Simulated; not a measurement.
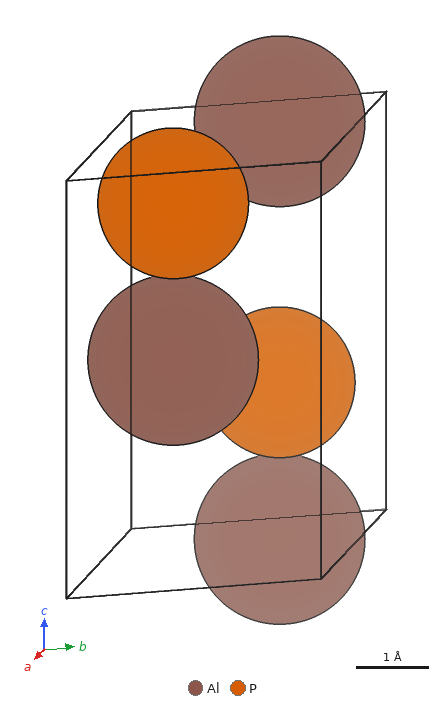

Drawn in the space-filling manner and seen slightly off an axis. One simulation cell is framed, with atoms on its boundary repeated.

The input:
```yaml
crystal:
  lattice:
    - [3.7177135833, 0.0, 0.0]
    - [-1.8588567917, 3.2196344071, 0.0]
    - [0.0, 0.0, 6.1021805]
  atoms:
    - { symbol: Al, position: [0.33333333, 0.66666667, 6.9e-05] }
    - { symbol: Al, position: [0.66666667, 0.33333333, 0.500069] }
    - { symbol: P, position: [0.33333333, 0.66666667, 0.374931] }
    - { symbol: P, position: [0.66666667, 0.33333333, 0.874931] }
basis:
  ecutwfc: 420
kpoints:
  mp_grid: { grid: [9, 9, 4] }
hamiltonian:
  xc: lda
scf:
  occupations: { method: gaussian, width: 0.02 }
output:
  forces: true
  stress: true
  eigenvalues: true
```
Run as:
```sh
dft run input.yaml --threads 1 --pin off --max-ram 1331MiB --backend cpu --events-out ev --progress --plain --runs-dir out
```

The calculation used an electronic-structure code, DFT LDA, scalar-relativistic, plane waves, PAW, with plane waves up to 420 eV, Brillouin-zone sampling on a 9×9×4 mesh, Gaussian smearing of 0.02 eV, no spin polarisation.

What is the band gap, if any?

A semiconductor at this level, with a gap of 1.73 eV on the k-mesh (the true edges may lie between mesh points, so the gap can be somewhat smaller).

Give the pressure and its sign.

The computed pressure is 10.2 GPa (compressed: it would expand).

It goes back to a structure listed in the Materials Project. The cell was then strained or its atoms displaced on purpose. It was the input of a calculation with the program.

At this level of theory the cell isn't at rest (compressed, at 10 GPa), so its distances can differ from those at equilibrium, the more so the softer the solid.

The LDA single point behind this (4 atoms in its input) took 4.5 s of wall time on one thread (processor not recorded). The program was a development build.
